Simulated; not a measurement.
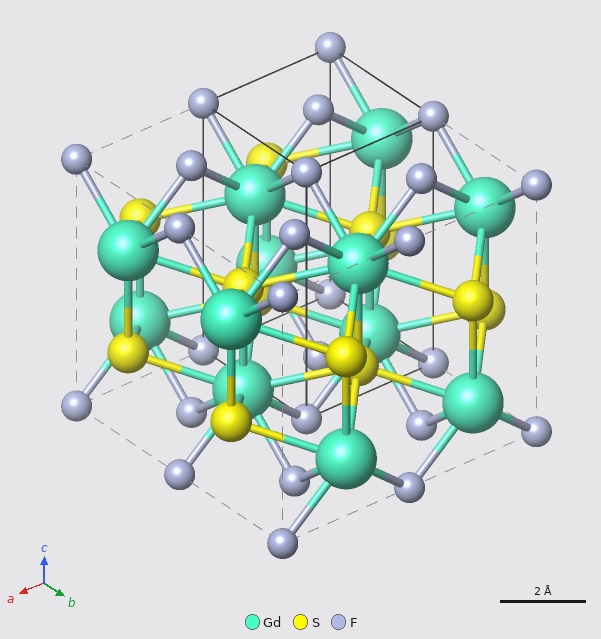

A ball-and-stick picture of a crystal structure, seen from a general direction. The picture spans 2×2×1 cells, one conventional unit cell being drawn with solid lines.

Formula: GdSF. The structure has P4/nmm (No. 129) symmetry and a primitive tetragonal lattice. The arrangement is known as PbFCl type. The cell has 6 atoms, namely 2 Gd, 2 S, 2 F. Gd bonds to five S and four F (about 2.9 Å to S, 2.5 Å to F). The coordination shell of S holds five Gd at about 2.9 Å. Each F atom is coordinated by four Gd in a distorted tetrahedral arrangement at about 2.5 Å. The bonds build a three-dimensional framework.

It derives from a structure based on an entry of the Crystallography Open Database. The cell was then strained or its atoms displaced on purpose. The program was used for an electronic-structure calculation on it.

Timing: the HSE06 single point behind this (6 atoms in its input) needed 84 s (wall time) on 4 threads of Arm Neoverse V1, with a peak memory of 2.2 GiB. The host was shared, so the time is rough. The program was a development build.
